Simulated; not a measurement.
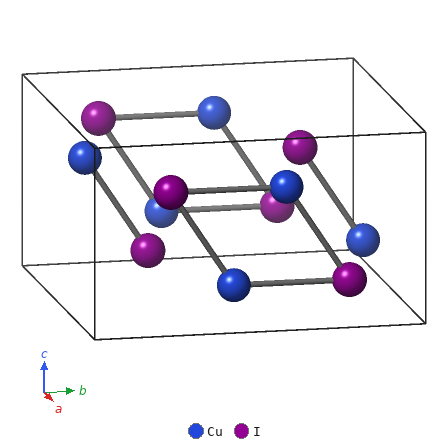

System: CuI, space group Cmcm (No. 63). The picture shows the conventional cell.

Structure:
```xyz
4
Lattice="3.7332 -3.7111 0.0000 3.7332 3.7111 0.0000 0.0000 0.0000 4.3070" Properties=species:S:1:pos:R:3 pbc="T T T"
Cu    3.7332    0.5905    3.2302
Cu    3.7332   -0.5905    1.0767
I     3.7332   -2.0043    3.2302
I     3.7332    2.0043    1.0767
```

Computed with an electronic-structure code: periodic Kohn-Sham DFT of a crystal at fixed atoms, scaled to the stated factor times the given cell; pressure positive in compression, energy less spherical unpolarised free atoms. Level: LDA.

- method: all-electron LAPW
- relativity: scalar
- k mesh: 5×5×6
- occupations: Fermi–Dirac
- smearing width: 0.02 eV
- basis error target: 0.5 (meV/atom)
- nucleus: Gaussian

V(given) is 29.83 Å³/atom.

Predict the energy less free atoms and pressure against V/V(given). The V/V(given) takes the values 0.94, 0.98, 1.00, 1.01, 1.04.

The energy less free atoms rises from −3.4010 eV/atom at V/V(given) 0.94 to −3.3527 eV/atom at 1.04. The pressure falls from −0.550 GPa at V/V(given) 0.94 to −4.229 GPa at 1.04.

| V/V(given) | energy less free atoms (eV/atom) | pressure (GPa) |
| --- | --- | --- |
| 0.94 | −3.4010 | −0.550 |
| 0.98 | −3.3900 | −2.317 |
| 1.00 | −3.3800 | −3.041 |
| 1.01 | −3.3740 | −3.368 |
| 1.04 | −3.3527 | −4.229 |

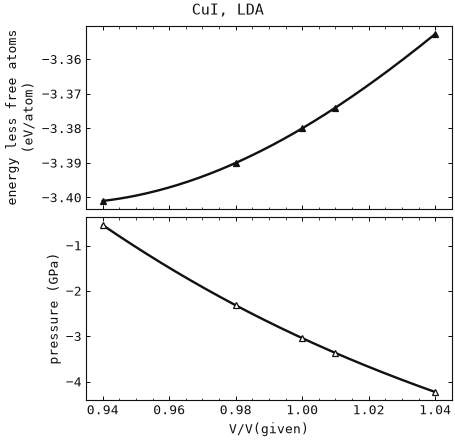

Note: no spin-orbit coupling on heavy atoms; the volumes run don't bracket the minimum of the energy, so any equilibrium value is extrapolated; the atomic fractions, and in a volume scan the shape, are frozen while scaling, which makes layered, chain and framework solids too stiff.

Cost: 5 timed runs behind this (inputs of 4 atoms) took 2.1 to 3.3 min of wall time each (median 2.2 min), on one thread of Arm Neoverse V2. Launch command: `dft run input.yaml --threads 1 --pin off --max-ram 6144MiB --backend cpu --events-out ev --progress --plain --runs-dir out`. The hosts were shared, so the times are rough. The program was a development build.
